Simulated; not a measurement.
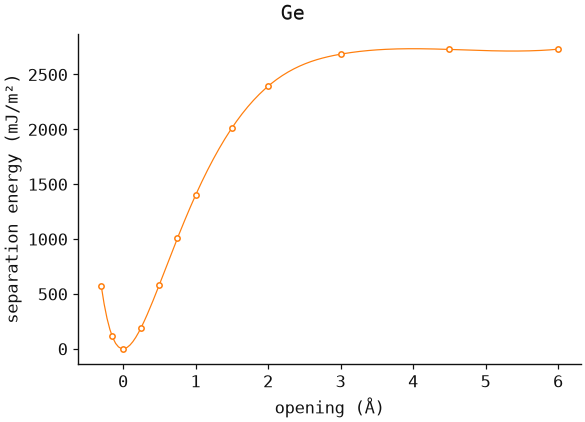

The plot gives the computed separation energy against opening for Ge, space group P6_3/mmc (No. 194).

The given structure:
```
CELL_PARAMETERS angstrom
-4.00346 0.00000 0.00000
-2.00173 -3.46709 0.00000
0.00000 0.00000 13.15265
ATOMIC_POSITIONS crystal
Ge 0.00000 0.00000 0.15684
Ge 0.00000 0.00000 0.34316
Ge 0.00000 0.00000 0.65684
Ge 0.00000 0.00000 0.84316
Ge 0.33333 0.33333 0.09412
Ge 0.66667 0.66667 0.40588
Ge 0.66667 0.66667 0.59412
Ge 0.33333 0.33333 0.90588
```

How it was computed, with an electronic-structure code: rigid opening of a crystal across a plane by lengthening cell vector c along the normal, one cut a cell, unrelaxed, by plane-wave density functional theory with PAW datasets, free energies less that of the undisturbed cell; scalar-relativistic. Level: r2SCAN, no spin polarisation.

- wave cutoff: 500 eV
- k mesh: 10×10×3
- occupations: Gaussian
- smearing width: 0.03 eV
- k shift: (0, 0, 0) (mesh steps)
- start: relaxed
- height of the cut: 0 (fraction of cell vector c)

From this curve and the settings, what does the calculation give for the traction and gap on the k mesh at the same points?

The traction goes from −46.48 GPa at opening −0.30 Å to 0.00 GPa at 6.00 Å, not monotonically, with a high of 16.95 GPa at 0.50 Å. The gap on the k mesh is closed at 7 of the 12 points and is largest, 0.273 eV, at 0.00 Å.

```csv
opening (Å),traction (GPa),gap on the k mesh (eV)
-0.30,-46.48,0.089
-0.15,-16.95,0.208
0.00,0.03,0.273
0.25,13.17,0.155
0.50,16.95,0.033
0.75,16.59,0.000
1.00,14.60,0.000
1.50,9.69,0.000
2.00,5.73,0.000
3.00,0.96,0.000
4.50,0.04,0.000
6.00,0.00,0.000
```

Limits of the calculation: narrow smearing for a metal; odd k mesh can miss points on the zone edge.

Timing: 12 of the runs behind this (r2SCAN single point; inputs of 8 atoms) needed 17 to 40 s of wall time each (median 20 s), on 2 threads of virtual AMD Turin (Zen 5). Launch command: `dft run input.yaml --threads 2 --pin off --max-ram 5120MiB --backend cpu --events-out ev --progress --plain --runs-dir out`. The hosts were shared with other jobs. The program was a development build.
